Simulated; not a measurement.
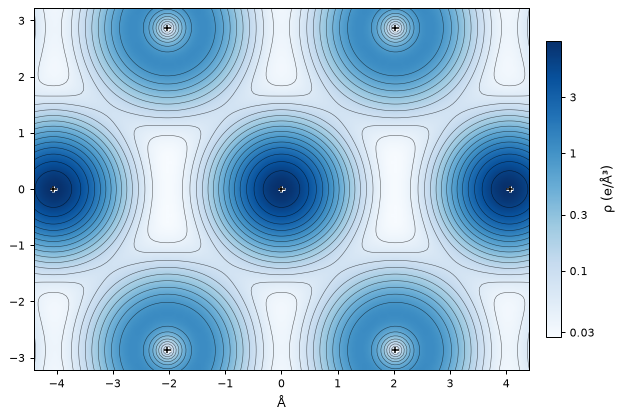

The valence charge density (pseudo) on a plane through atoms (crosses mark nuclei in the plane).

Level of theory: Kohn-Sham DFT of a periodic cell, r2SCAN, built-in PAW.

Candidates:
A. PbF2, a = 5.81 Å, b = 5.81 Å, c = 5.81 Å, α = 90.00°, β = 90.00°, γ = 90.00°. Space group Fm-3m; computed pressure about 5 GPa in this cell.
B. TlBr, a = 4.06 Å, b = 4.06 Å, c = 4.06 Å, α = 90.00°, β = 90.00°, γ = 90.00°. Space group Pm-3m.
C. BaTe, a = 6.77 Å, b = 6.77 Å, c = 6.77 Å, α = 90.00°, β = 90.00°, γ = 90.00°. Space group Fm-3m; computed pressure about 5 GPa in this cell.

**Which candidate gave the map?**

Candidate B: TlBr on the (110) plane of the conventional cell, which holds Tl and Br. Tl–Br (3.51 Å): ρ is about 0.08 e/Å³ halfway.

Time and hardware: 3 timed runs behind this (r2SCAN single point; inputs of 2 to 3 atoms) needed 1.4 to 4.2 s of wall time each, on 2 threads of various Intel Xeon processors. The hosts were shared, and the program was a development build.
